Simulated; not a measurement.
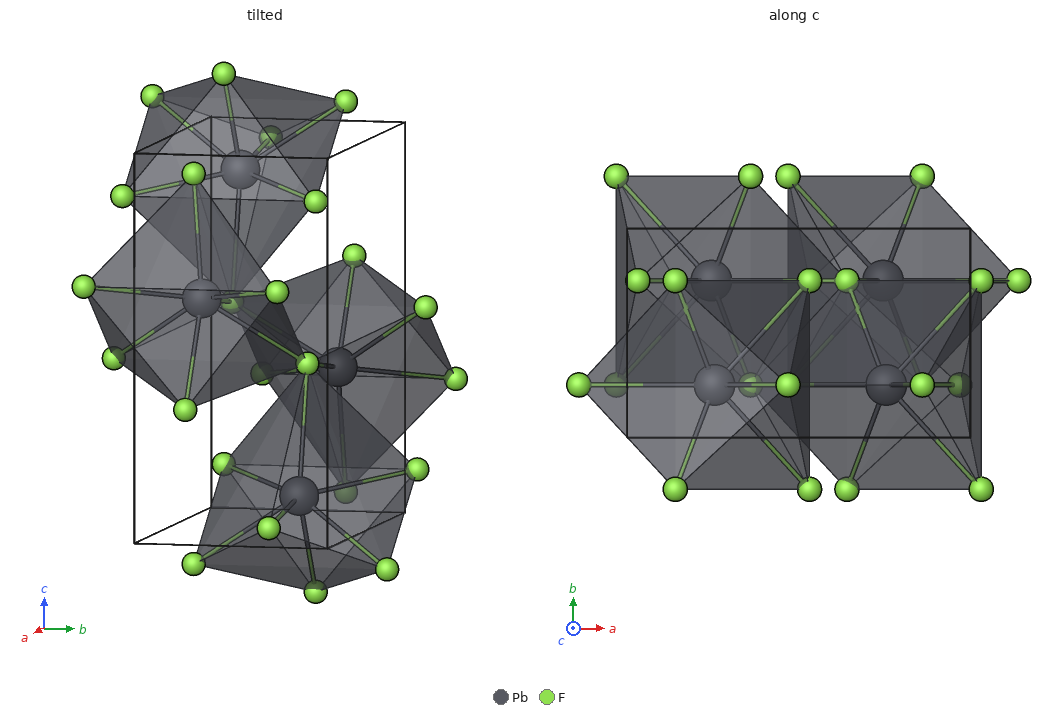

Shown here is a polyhedral view of the crystal, taken slightly off an axis and along the c axis. The edges of the conventional unit cell are marked. Some neighbours outside the box are added.

PbF2, space group Pnma (No. 62), a = 6.350 Å, b = 3.858 Å, c = 7.616 Å, α = 90.00°, β = 90.00°, γ = 90.00°. The model was built from a structure as deposited in the Crystallography Open Database. Earlier steps of the study may have refined or changed the cell and positions. The program was used for an electronic-structure calculation on it.

This one geometry was computed with an electronic-structure code (DFT, plane waves, PAW) at six levels of theory: PBE with spin-orbit coupling, HSE06, PBE, dielectric-dependent PBE0 (fraction 1/eps_inf of PBE), Hartree-Fock and LDA.

Q: Which level gives the highest pressure at this volume, and what does that say about its equilibrium volume?

A: Highest: Hartree-Fock (7.1 GPa), which points to the largest equilibrium volume. Lowest, with the smallest volume: LDA (-3.5 GPa). Levels within 0.5 GPa of each other can't be told apart.

Q: How does the band gap change with the level of theory?

A: PBE with spin-orbit coupling: a gap of 3.88 eV, indirect; LDA: a gap of 4.10 eV, indirect; PBE: a gap of 4.25 eV, indirect; HSE06: a gap of 5.48 eV, indirect; dielectric-dependent PBE0 (fraction 1/eps_inf of PBE): a gap of 6.36 eV, indirect; Hartree-Fock: a gap of 12.30 eV, indirect.

Q: Collect the results in a table.

A:
| level | cutoff (eV) | k-mesh of the run's cell | gap (eV) | pressure (GPa) |
| --- | --- | --- | --- | --- |
| PBE with spin-orbit coupling | 420 | 4×6×4 | 3.88 | 4.9 |
| HSE06 | 420 | 2×4×2 | 5.48 | 2.9 |
| PBE | 420 | 4×6×4 | 4.25 | 5.0 |
| dielectric-dependent PBE0 (fraction 1/eps_inf of PBE) | 420 | 2×4×2 | 6.36 | 2.5 |
| Hartree-Fock | 420 | 2×4×2 | 12.30 | 7.1 |
| LDA | 420 | 4×6×4 | 4.10 | -3.5 |

Gaps are taken on the k-mesh or band path of each run.

Time and hardware: 6 timed runs behind this (inputs of 12 atoms) took 14 s to 3.3 min of wall time each (median 2.1 min), on 4 threads of Arm Neoverse V1. Of these: LDA single point, 14 s; PBE band structure, 27 s; HSE06 single point, 2.3 min. Launch command: `dft run input.yaml --threads 4 --pin off --max-ram 7372MiB --backend cpu --events-out ev --progress --plain --runs-dir out`. This isn't a like-for-like benchmark. The hosts were shared with other jobs. The program was a development build.
